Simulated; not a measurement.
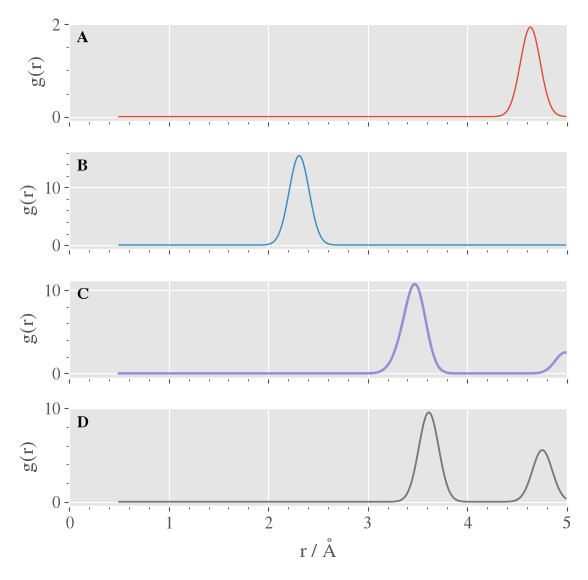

Calculated partial radial distribution functions of K4ZnAs2, each distance broadened by a Gaussian of σ = 0.10 Å. Structure used: coordinates from a relaxation with DFT PBE, scalar-relativistic, plane waves, PAW.

```cif
data_structure
_symmetry_space_group_name_H-M 'R-3m:H'
_symmetry_Int_Tables_number 166
_cell_length_a 5.7884
_cell_length_b 5.7884
_cell_length_c 27.1379
_cell_angle_alpha 90.000
_cell_angle_beta 90.000
_cell_angle_gamma 120.000
_cell_volume 787.44
loop_
_atom_site_label
_atom_site_type_symbol
_atom_site_symmetry_multiplicity
_atom_site_Wyckoff_symbol
_atom_site_fract_x
_atom_site_fract_y
_atom_site_fract_z
_atom_site_occupancy
K1 K 6 c 0.33333 0.66667 0.05127 1
K2 K 6 c 0.00000 0.00000 0.20867 1
Zn1 Zn 3 a 0.00000 0.00000 0.00000 1
As1 As 6 c 0.00000 0.00000 0.08549 1
```

Which pair of elements belongs to which panel?

panel A is As–As (first distance 4.64 Å); panel B is Zn–As (first distance 2.32 Å); panel C is K–As (first distance 3.34 Å); panel D is K–Zn (first distance 3.62 Å).

Give the first two coordination shells of each pair (distances closer than 0.12 Å counted as one shell; neighbours averaged over all atoms of the first element).

```
 pair  first shell (Å)  neighbours in it  second shell (Å)  neighbours in the second
As–As             4.64       1 As per As  beyond the range                         –
Zn–As             2.32       2 As per Zn  beyond the range                         –
 K–As             3.34      0.5 As per K         3.47–3.51                         3
 K–Zn             3.62      1.5 Zn per K              4.76                       1.5
```

The PBE cell relaxation behind this (7 atoms in its input) took 1.9 min of wall time on one thread of Arm Neoverse V2, with a peak memory of 0.66 GiB. The command was `dft run input.yaml --threads 1 --pin off --max-ram 2560MiB --backend cpu --events-out ev --progress --plain --runs-dir out`. The host was shared, and the program was a development build.
